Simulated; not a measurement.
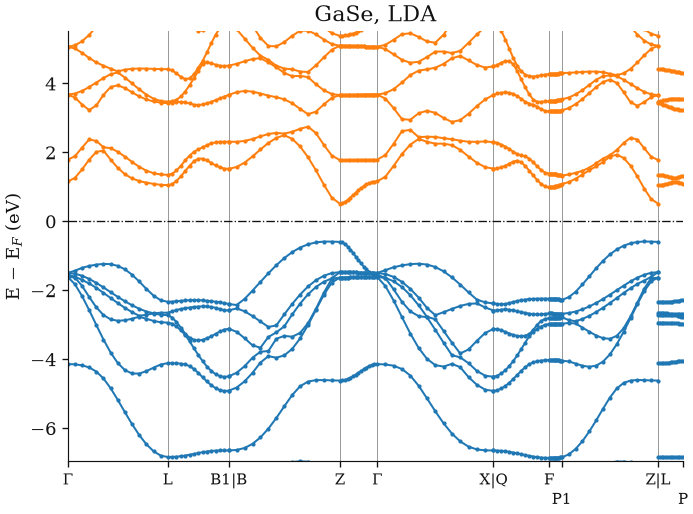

Band structure. Energies are counted from the Fermi level.

> Which Bravais lattice do the labels of the path belong to?

A rhombohedral lattice: the path Γ–L–B1|B–Z–Γ–X|Q–F–P1–Z|L–P runs through the special points of its Brillouin zone.

Calculation on GaSe, space group R3m, 4 atoms in the primitive cell; a = 3.774 Å, c = 26.114 Å (hexagonal axes).

Computed with an electronic-structure code: LDA, built-in PAW, no spin polarisation, no spin-orbit coupling, 8×8×8 k mesh, 420 eV cutoff, Fermi-Dirac smearing of 0.05 eV.

> Is there a gap? Give its size, its kind and where the band edges lie.

The bands leave a gap. The gap along this path is 1.10 eV, from the valence-band top between P1 and Z to the conduction-band bottom at Z; the smallest direct gap, at Z, is only slightly larger at 1.11 eV. At Z the top valence band lies only 0.01 eV lower.

> How much do the top valence band and the lowest conduction band disperse along the path?

The top valence band spans 1.8 eV and the lowest conduction band 2.0 eV.

> What are the direct gaps at L, Γ and F?

The direct gaps are 3.38 eV at L, 2.66 eV at Γ and 3.23 eV at F.

Spin-orbit coupling is left out, which matters for Se. The PAW data sets were made with another functional. LDA, GGA and most meta-GGA functionals understate gaps. Most measured crystals of this composition in the Crystallography Open Database have another space group (No. 187). In reduced coordinates of the cell that was run, L is (0.5, 0, 0), B1 is (0.5, 0.177, −0.177), B is (0.823, 0.5, 0.177), Z is (0.5, 0.5, 0.5), X is (0.339, 0, −0.339), Q is (0.661, 0.339, 0), F is (0.5, 0.5, 0), P1 is (0.661, 0.661, 0.177) and P is (0.823, 0.339, 0.339).

A run of the LDA band structure behind this (4 atoms in its input) took 57 s of wall time on one thread of Intel Xeon at 2.3 GHz, with a peak memory of 0.56 GiB. Launch command: `dft run input.yaml --threads 1 --pin off --max-ram 3584MiB --backend cpu --events-out ev --progress --plain --runs-dir out`. The host was shared, so the time is rough. The program was a development build.
